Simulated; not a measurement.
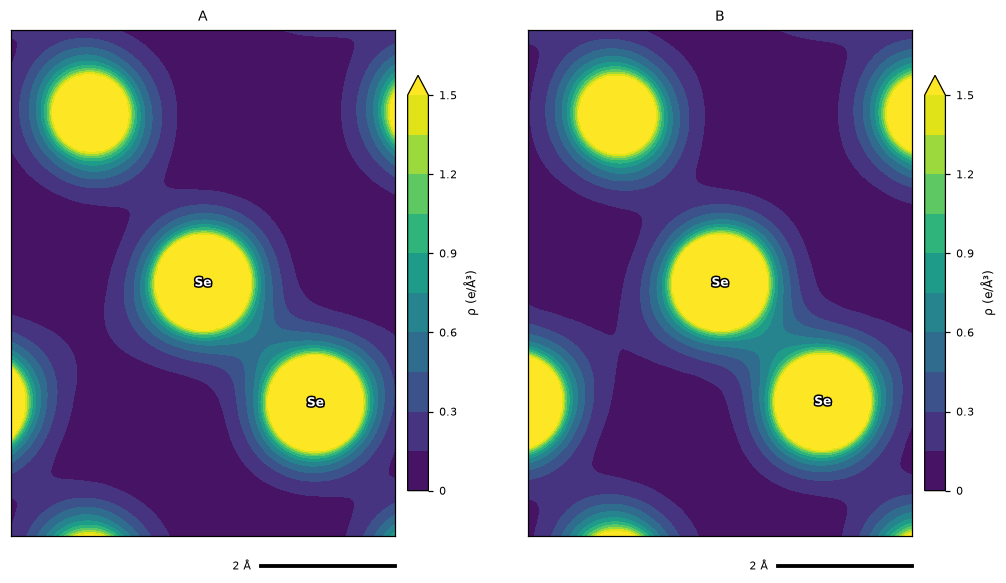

Se. The valence charge density (pseudo) of two cells that differ in size and shape, on the (110) plane of each (indices in the axes of the calculation cell), at one length scale and on one colour scale; one has 20.6 and the other 23.0 Å³ an atom.

All numbers below come from DFT PBEsol+D3(BJ), scalar-relativistic, plane waves, PAW.

The density is the valence pseudo-density of a PAW calculation; it isn't the true density close to the nuclei.

The larger cell:

```cif
data_structure
_symmetry_space_group_name_H-M 'P 1'
_symmetry_Int_Tables_number 1
_cell_length_a 3.9726
_cell_length_b 3.9726
_cell_length_c 5.0480
_cell_angle_alpha 90.000
_cell_angle_beta 90.000
_cell_angle_gamma 120.000
_cell_volume 68.99
loop_
_atom_site_label
_atom_site_type_symbol
_atom_site_fract_x
_atom_site_fract_y
_atom_site_fract_z
_atom_site_occupancy
Se1 Se 0.26108 0.00000 0.33333 1
Se2 Se 0.00000 0.26108 0.66667 1
Se3 Se 0.73892 0.73892 0.00000 1
```

The smaller cell: a = 3.934 Å, b = 3.934 Å, c = 4.613 Å, α = 90.00°, β = 90.00°, γ = 120.00°.

Question: Which is the denser cell? Describe the effect of the change.

Answer: Panel B is the smaller cell, by 10 % in volume. From the larger cell to the smaller, the shortest Se–Se contact goes from 2.46 to 2.35 Å, and the density at its midpoint from 0.56 to 0.68 e/Å³; the pressure goes from −1.1 to 11 GPa; the Kohn–Sham gap goes from 0.47 eV to metallic.

Time and hardware: of two timed runs behind this (PBEsol+D3(BJ) single point; inputs of 3 atoms), the shorter took 11 s of wall time and the longer 12 s, on one thread of Intel Xeon 6975P-C (Granite Rapids). Launch command: `dft run input.yaml --threads 1 --pin off --max-ram 2048MiB --backend cpu --events-out ev --progress --plain --runs-dir out`. The hosts were shared, and the program was a development build.
